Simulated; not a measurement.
System: Ag2O.

Input

```
crystal:
  lattice:
    - [3.1807556951, 0.0, 0.0]
    - [-1.5903778476, 2.7546152351, 0.0]
    - [0.0, 0.0, 4.8707550041]
  atoms:
    - { symbol: Ag, position: [0.3333333333, 0.6666666667, 0.288526005] }
    - { symbol: Ag, position: [0.6666666667, 0.3333333333, 0.711473995] }
    - { symbol: O, position: [0.0, 0.0, 0.0] }
kpoints:
  mp_grid: { grid: [6, 6, 4] }
hamiltonian:
  xc: pbe
scf:
  occupations: { method: fermi_dirac, width: 0.02 }
  n_extra_bands: 4
output:
  forces: true
  stress: true
  eigenvalues: true
  write_density: true
  write_potential: true
  elf: true
  volumetric_format: npy
```

Run with:

```sh
dft run input.yaml --threads 4 --pin off --max-ram 3686MiB --backend cpu --events-out ev --progress --plain --runs-dir out
```

Below, planes, directions and counts refer to the conventional cell (a = 3.18 Å, b = 3.18 Å, c = 4.87 Å, α = 90.00°, β = 90.00°, γ = 120.00°).

Space group P-3m1; started from the measured structure prototype, which need not be the ambient phase; computed pressure about 4 GPa in this cell.

All numbers below come from DFT, PBE, plane waves, PAW.

What will maps of the valence pseudo-density and electron localisation function show?

Ag–O (2.31 Å): the density is about 0.39 e/Å³ at the midpoint; the ELF peaks at about 0.80 in the valence shell of O, 0.6 Å from its nucleus, and drops to about 0.10 between the two atoms: no localised pair shows between them.

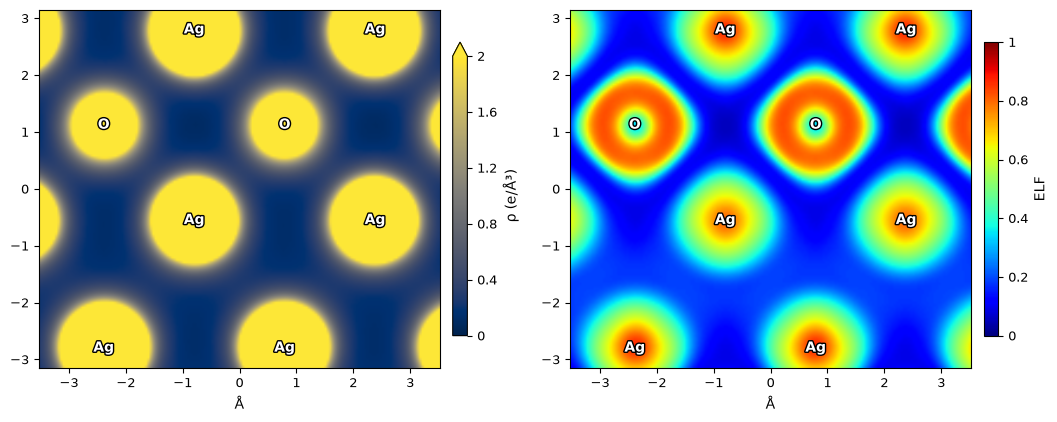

Computed valence pseudo-density and electron localisation function on the (011) plane of the conventional cell, in this order. 

Core electrons are frozen (PAW), and the valence fields are smoothed inside the atomic spheres.

The PBE single point behind this (3 atoms in its input) took 1.3 s of wall time on 4 threads of Arm Neoverse N1. The host was shared, and the program was a development build.
